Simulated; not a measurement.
**A series of single points on AlFe**

System: AlFe (2 atoms in the cell).
Method: Kohn-Sham DFT of a periodic cell, PBE, built-in PAW, spin-polarised.

The 6 runs differ only in the geometry, by an even scaling of the cell at fixed fractional positions. The structure derives from an entry of the Crystallography Open Database.

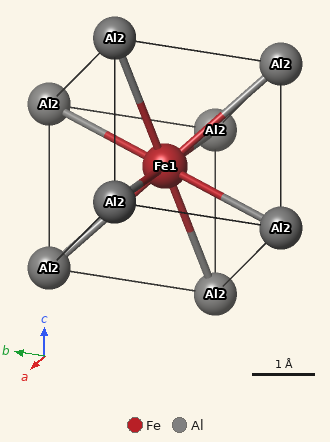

Figure 1. The structure of run 4 (ball-and-stick view of the cell of the calculation, seen at an oblique angle; atoms are numbered from 1 in the order of the input).

### Input of run 4
```yaml
crystal:
  lattice:
    - [2.9292720848, 0.0, 0.0]
    - [0.0, 2.9292720848, 0.0]
    - [0.0, 0.0, 2.9292720848]
  atoms:
    - { symbol: Fe, position: [0.5, 0.5, 0.5], spin: 3.0 }
    - { symbol: Al, position: [0.0, 0.0, 0.0] }
hamiltonian:
  xc: pbe
  pseudopotentials: { kind: paw }
magnetization:
  spin_polarized: true
kpoints:
  mp_grid: { grid: [9, 9, 9] }
scf:
  occupations: { method: fermi_dirac, width: 0.05 }
output:
  forces: true
  stress: true
  eigenvalues: true
```

Command:
```bash
dft run input.yaml --threads 2 --pin off --max-ram 5632MiB --backend cpu --events-out ev --progress --plain --runs-dir out
```

Run 5 differs from it as follows:
```diff
-    - [2.9292720848, 0.0, 0.0]
-    - [0.0, 2.9292720848, 0.0]
-    - [0.0, 0.0, 2.9292720848]
+    - [2.9482938651, 0.0, 0.0]
+    - [0.0, 2.9482938651, 0.0]
+    - [0.0, 0.0, 2.9482938651]
```

### Results, with one run withheld

| run | volume per atom (Å³) | free energy per atom, from the lowest run given (meV) | pressure (GPa) |
| --- | --- | --- | --- |
| 1 | 11.582 | 1.93 | 4.48 |
| 2 | 12.075 | 0.00 | −2.96 |
| 3 | 12.321 | 7.02 | −6.11 |
| 4 | 12.568 | 18.64 | −8.93 |
| 5 | 12.814 | ? | ? |
| 6 | 13.060 | 53.75 | −13.71 |

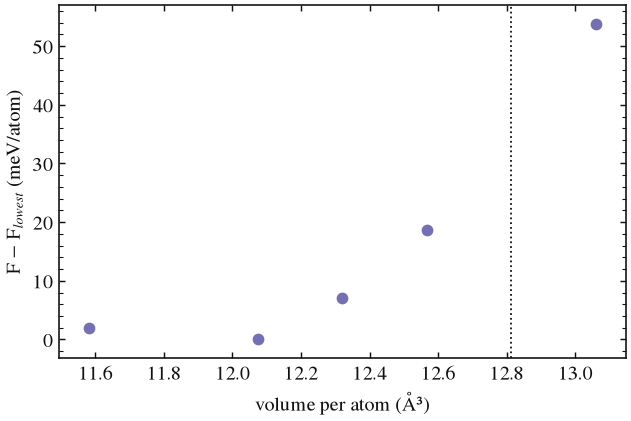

Figure 2. Free energy per atom of the runs given; the dotted line marks run 5.

What should run 5 give?

A cubic polynomial in V^(−2/3) (the Birch–Murnaghan form), fitted to the 5 runs given, misses them by at most 0.01 meV per atom. With x = V^(−2/3) − 0.18762 Å⁻², it reads F = 6.4082 − 3629.7 x + 3.9262e+05 x² + 2.617e+05 x³ (meV per atom). At run 5 it gives 34.35 meV per atom, and the run itself gives 34.35. The slope of the fit gives a pressure −dF/dV of −11.47 GPa there, and the run prints −11.46 GPa. The fit has its minimum at 11.866 Å³ per atom, where V d²F/dV² gives 176 GPa: the bulk modulus at this level, since symmetry fixes the shape and the positions.

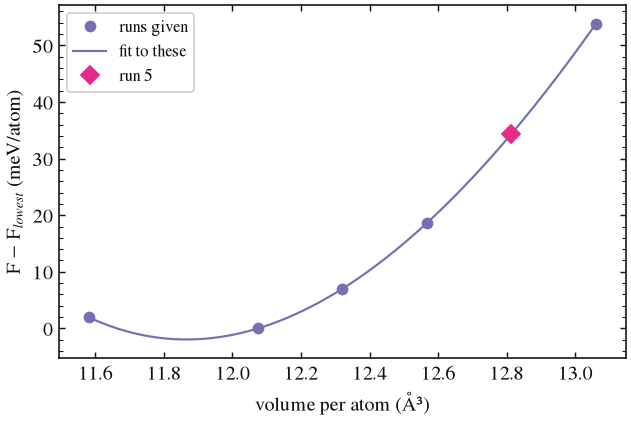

Figure 3. The fit and the withheld run.

### Output, shortened to warnings, some set-up lines, iterations and results (run 5)
```
Basis set: ecut = 420 eV, 485 PW (Γ), exchange–correlation on 40×40×40 points (8 copies of the dense FFT grid, shifted against one another)
Symmetry: 48 space group operations
k-points: 35 of 729
Initial density: superposition of atomic densities (chi_scale 0.1, normalization cell)
[...]
SCF iter   1: F=—  HF=-5018.645770 eV  |F-HF|=—  |Δ(HF+E_count)|=         —  Δρ=1.71e-1 (↑1.71e-1 ↓9.54e-2)  dr2=1.28e0  dr2_m=4.06e0  M=1.031 μB ∫|m|=1.236 μB  β_m=0.30  …
SCF iter   2: F=—  HF=-5017.683924 eV  |F-HF|=—  |Δ(HF+E_count)|=         —  Δρ=4.06e-2 (↑3.71e-2 ↓4.06e-2)  dr2=1.64e-1  dr2_m=3.28e-1  M=1.669 μB ∫|m|=1.911 μB  β_m=0.30  …
SCF iter   3: F=—  HF=-5018.179803 eV  |F-HF|=—  |Δ(HF+E_count)|=         —  Δρ=8.42e-2 (↑8.42e-2 ↓8.01e-2)  dr2=8.32e-2  dr2_m=1.56e0  M=0.985 μB ∫|m|=1.227 μB  β_m=0.30  …
SCF iter   4: F=—  HF=-5018.286026 eV  |F-HF|=—  |Δ(HF+E_count)|=   1.06e-1  Δρ=6.45e-2 (↑5.97e-2 ↓6.45e-2)  dr2=5.85e-2  dr2_m=8.93e-1  M=0.939 μB ∫|m|=1.168 μB  β_m=0.65  …
SCF iter   5: F=—  HF=-5018.708378 eV  |F-HF|=—  |Δ(HF+E_count)|=   4.22e-1  Δρ=4.32e-2 (↑4.32e-2 ↓1.95e-2)  dr2=7.58e-1  dr2_m=3.41e-2  M=0.717 μB ∫|m|=0.875 μB  β_m=0.45  …
SCF iter   6: F=—  HF=-5018.562797 eV  |F-HF|=—  |Δ(HF+E_count)|=   1.46e-1  Δρ=7.84e-3 (↑3.97e-3 ↓7.84e-3)  dr2=6.56e-3  dr2_m=7.47e-3  M=0.705 μB ∫|m|=0.870 μB  β_m=0.72  …
SCF iter   7: F=—  HF=-5018.560020 eV  |F-HF|=—  |Δ(HF+E_count)|=   2.78e-3  Δρ=8.18e-4 (↑8.18e-4 ↓7.41e-4)  dr2=1.81e-4  dr2_m=1.07e-4  M=0.686 μB ∫|m|=0.829 μB  β_m=0.80  …
SCF iter   8: F=—  HF=-5018.560628 eV  |F-HF|=—  |Δ(HF+E_count)|=   6.08e-4  Δρ=9.13e-4 (↑9.13e-4 ↓5.61e-4)  dr2=4.42e-4  dr2_m=1.29e-5  M=0.690 μB ∫|m|=0.825 μB  β_m=0.80  …
SCF iter   9: F=—  HF=-5018.560691 eV  |F-HF|=—  |Δ(HF+E_count)|=   6.27e-5  Δρ=1.60e-4 (↑1.60e-4 ↓6.47e-5)  dr2=1.09e-5  dr2_m=8.66e-7  M=0.691 μB ∫|m|=0.823 μB  β_m=0.90  …
SCF iter  10: F=—  HF=-5018.560709 eV  |F-HF|=—  |Δ(HF+E_count)|=   1.78e-5  Δρ=1.57e-5 (↑7.30e-6 ↓1.57e-5)  dr2=7.68e-8  dr2_m=2.22e-8  M=0.691 μB ∫|m|=0.823 μB  β_m=0.88  …
SCF iter  11: F=—  HF=-5018.560709 eV  |F-HF|=—  |Δ(HF+E_count)|=  1.85e-10  Δρ=1.92e-6 (↑1.92e-6 ↓1.70e-6)  dr2=1.04e-10  dr2_m=6.38e-10  M=0.691 μB ∫|m|=0.823 μB  β_m=0.94  …
SCF iter  12: F=-5018.560709 eV  HF=-5018.560709 eV  |F-HF|=8.00e-11  |Δ(HF+E_count)|=  7.92e-10  Δρ=4.41e-7 (↑4.41e-7 ↓2.27e-7)  dr2=9.06e-11  dr2_m=8.55e-12  M=0.691 μB …
SCF 1 converged in 12 iterations: F = -5018.560709 eV  dr2 = 9.06e-11
SCF converged after 12 iterations
Magnetization: 0.6909 μB (9.8455 up, 9.1545 down)
Absolute magnetization: 0.8226 μB (∫|ρ↑−ρ↓|, with the PAW one-centre terms)
Spin contamination: 0.0098 ħ² per cell (⟨S²⟩ above its minimum at these occupations)
Per-site moments (μB) at R_I (Å): [(0.7438533050675845, 1.0532351713118446), (-0.03372937937815255, 1.0532351713118446)]
Free energy (F): -5018.560709 eV
Harris-Foulkes:  -5018.560709 eV  (|F-HF|=8.00e-11)
Internal energy: -5018.540519 eV  (E = F + TS)
E sigma→0 (E₀):  -5018.550614 eV
Entropy (-TS):   -0.020190 eV (-10.095 meV/atom)
Fermi energy:    12.886470 eV
--- Per-component energies (eV) ---
  E_band       = -268.977063
  E_kinetic    = 378.062185
  E_local      = -2825.487025  (includes V_loc(G=0)·N_el)
  E_nonlocal   = 227.016472
  E_hartree    = 1218.091545
  E_xc         = -158.548939
  E_vxc        = -181.983232  (∫ρ·V_xc dr)
  E_paw        = -1833.550858  (= ΣΔE_a)
  E_vpaw       = -302.768824  (= ΣTr[D̂ρ^β])
  E_aug_tail   = 0.000928  (compensation charges beyond the density's cutoff)
  E_ewald      = -2024.124826
  E_smearing   = -0.020190  (= −TS)
  E_closure    = -0.000000  (closes the sum)
  Σ components = -5018.560709   (vs F -5018.560709, Δ=0.00e0)
--- Forces (eV/Å), atoms counted from 1 ---
  atom   1  Fe    -0.00000000    -0.00000000     0.00000000
  atom   2  Al    -0.00000000     0.00000000    -0.00000000
  max |Σ_I F_I| component: 8.32e-30 eV/Å
--- Stress (GPa, compression-positive) ---
      -11.459561       0.000000      -0.000000
        0.000000     -11.459561       0.000000
        0.000000       0.000000     -11.459561
  P = ⅓ Tr σ = -11.4596 GPa (-114.596 kbar)
```

Run times: 6 timed runs behind this (PBE single point; inputs of 2 atoms) took 2.4 to 3.3 s of wall time each (median 3 s), on 2 threads of AMD EPYC (Zen 3). The hosts were shared, and the program was a development build.
